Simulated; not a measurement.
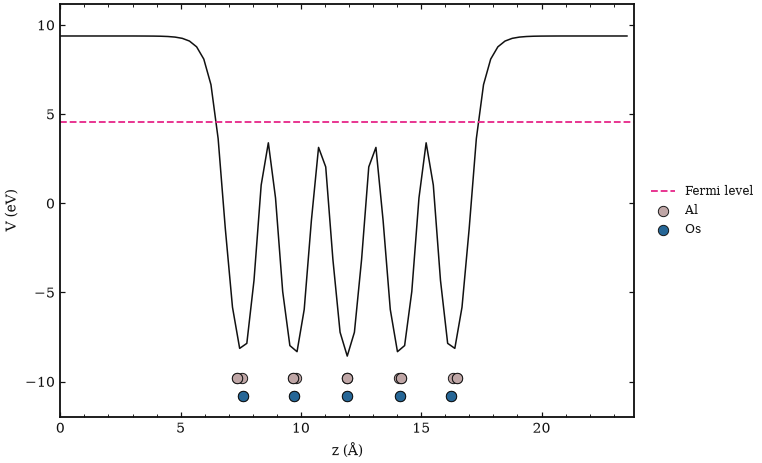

Describe the figure.

Plane-averaged electrostatic potential energy of an electron across the slab; circles at the bottom mark the heights of the atoms. System: a (110) slab cut from Al₃Os₂ (I4/mmm), ended by Al₃Os₂ planes, 25 atoms in the cell. DFT PBE, scalar-relativistic, plane waves, PAW, no spin polarisation, 8×5×1 k mesh, 420 eV cutoff.

The work function is 4.80 eV, the same on both faces. The two vacuum levels agree, so the slab has no net dipole along its normal. The outermost atoms are 9.1 Å apart, which leaves 14.7 Å of vacuum in a cell 23.8 Å high.

Spin-orbit coupling is left out, which matters for Os.

Run time: the PBE single point behind this (25 atoms in its input) took 7.6 min on 4 threads of Arm Neoverse V2, with a peak memory of 5.2 GiB. The host was shared with other jobs. The program was a development build.
